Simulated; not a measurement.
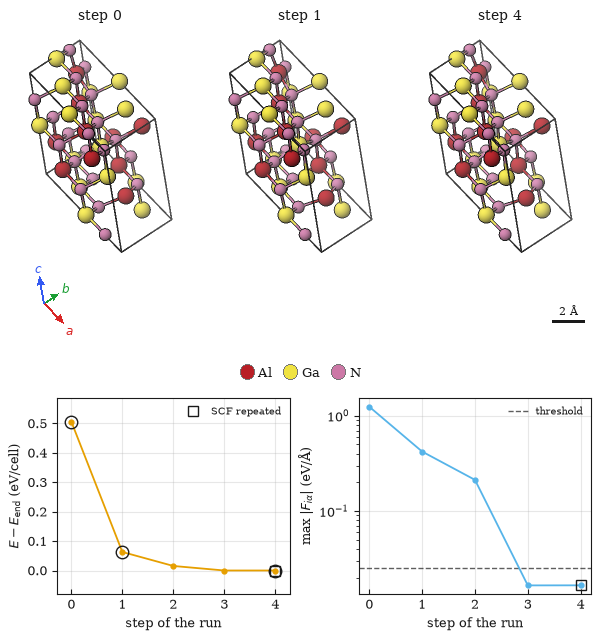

Frames of a relaxation of a defect cell of composition Al₈Ga₈N₁₅ (cell charge +3), marked on the history of the run. A ball-and-stick model of the cell of the calculation (origin shifted), seen slightly off an axis.

Case: N vacancy (site g), charge +3, atoms relaxed at the host's cell.

All numbers below come from DFT PBE, scalar-relativistic, plane waves, PAW. (plane-wave cutoff 420 eV; k-point mesh 2 × 2 × 2; occupations gaussian; smearing width 0.01 eV; mesh shifted by (0.5, 0.5, 0.5); no spin polarisation; atoms relaxed in a fixed cell; force threshold 0.025 eV/Å; at most 45 steps)

**What happens along the run?**

The largest moves, 0.20 Å, are those of Ga atoms. By element the largest moves are Ga 0.20 Å, Al 0.16 Å, N 0.01 Å. The cell doesn't change. Some distances before and after: Ga–N 1.920 → 1.888 Å, Al–N 1.853 → 1.832 Å, Ga–N 1.950 → 1.932 Å, Al–N 1.894 → 1.877 Å. Bond angles that change, for instance: Ga–N–Ga 102.5° → 96.9°, Al–N–Ga 104.5° → 99.0°, Al–N–Ga 102.4° → 97.6°. Over 3 accepted moves (4 points after the start) the energy falls by 0.506 eV per cell of the calculation. The largest force component goes from 1.2 to 0.017 eV/Å. 1 step only repeated the SCF at the same geometry. From step 0 to 1: Ga atoms move most (0.17 Å), energy −0.443 eV per cell of the calculation. From step 1 to 4: Ga atoms move most (0.02 Å), energy −63.0 meV per cell of the calculation.

```csv
step,"E − E(0), meV/atom","largest force component, eV/Å",note
0,0.00,1.2443,
1,-14.30,0.4212,
2,-15.83,0.2126,
3,-16.33,0.0166,
4,-16.33,0.0167,"same geometry, SCF repeated"
```

Limits of the set-up: the periodic images lie only 7.8 Å apart, so the values are limited by the cell's size; the cell is charged, on a uniform background, and energies carry no finite-size correction.

The PBE relaxation behind this (31 atoms in its input) took 21 s of wall time on 4 threads of Intel Xeon Platinum 8581C (Emerald Rapids), with a peak memory of 1 GiB. Launch command: `dft run input.yaml --threads 4 --pin off --max-ram 6144MiB --backend cpu --events-out ev --progress --plain --runs-dir out`. The machine was shared with other jobs. The program was a development build.
